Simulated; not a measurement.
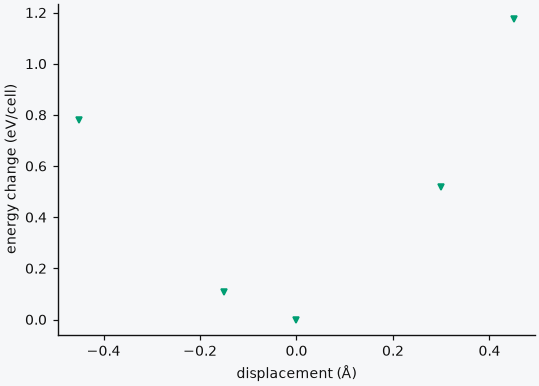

Plotted: energy change against displacement for SiO₂, space group I-42d (No. 122).

Starting cell:
```
CELL_PARAMETERS angstrom
-2.47324 2.47324 3.65636
2.47324 -2.47324 3.65636
2.47324 2.47324 -3.65636
ATOMIC_POSITIONS crystal
Si 0.00000 0.00000 0.00000
Si 0.75000 0.25000 0.50000
O 0.97317 0.62500 0.84817
O 0.37500 0.22317 0.34817
O 0.77683 0.12500 0.15183
O 0.87500 0.02683 0.65183
```

Computed with an electronic-structure code: one atom of a crystal moved along a line, all else fixed, by plane-wave density functional theory with PAW datasets, free energies less that of the undisturbed cell, pressure positive in compression; scalar-relativistic. Level: r2SCAN, no spin polarisation.

- wave cutoff: 500 eV
- k mesh: 6×6×6
- occupations: Gaussian
- smearing width: 0.05 eV
- k shift: (0, 0, 0) (mesh steps)
- start: relaxed
- moved atom: 3
- direction: (0, 1, 0) (Cartesian unit vector)

From this curve and the settings, what does the calculation give for the force along the direction (sum over moved atoms), pressure and gap on the k mesh at the same points?

The force along the direction (sum over moved atoms) falls from 2.88 eV/Å at displacement −0.45 Å to −5.23 eV/Å at 0.45 Å, and changes sign near 0.00 Å. The pressure falls from 7.8 GPa at displacement −0.45 Å to −7.8 GPa at 0.45 Å, and changes sign near 0.00 Å. The gap on the k mesh stays open and runs from 6.104 eV at displacement −0.45 Å to 5.557 eV at 0.45 Å, with its largest value, 6.557 eV, at 0.00 Å.

```
displacement (Å)  force along the direction (sum over moved atoms) (eV/Å)  pressure (GPa)  gap on the k mesh (eV)
           -0.45                                                     2.88             7.8                   6.104
           -0.15                                                     1.37             3.0                   6.513
            0.00                                                     0.00             0.0                   6.557
            0.30                                                    -3.52            -5.6                   6.103
            0.45                                                    -5.23            -7.8                   5.557
```

Time and hardware: 5 of the runs behind this (r2SCAN single point; inputs of 6 atoms) needed 24 to 51 s of wall time each (median 49 s), on one thread of Intel Xeon at 2.5 GHz (Skylake/Cascade Lake). Launch command: `dft run input.yaml --threads 1 --pin off --max-ram 2560MiB --backend cpu --events-out ev --progress --plain --runs-dir out`. The hosts were shared with other jobs. The program was a development build.
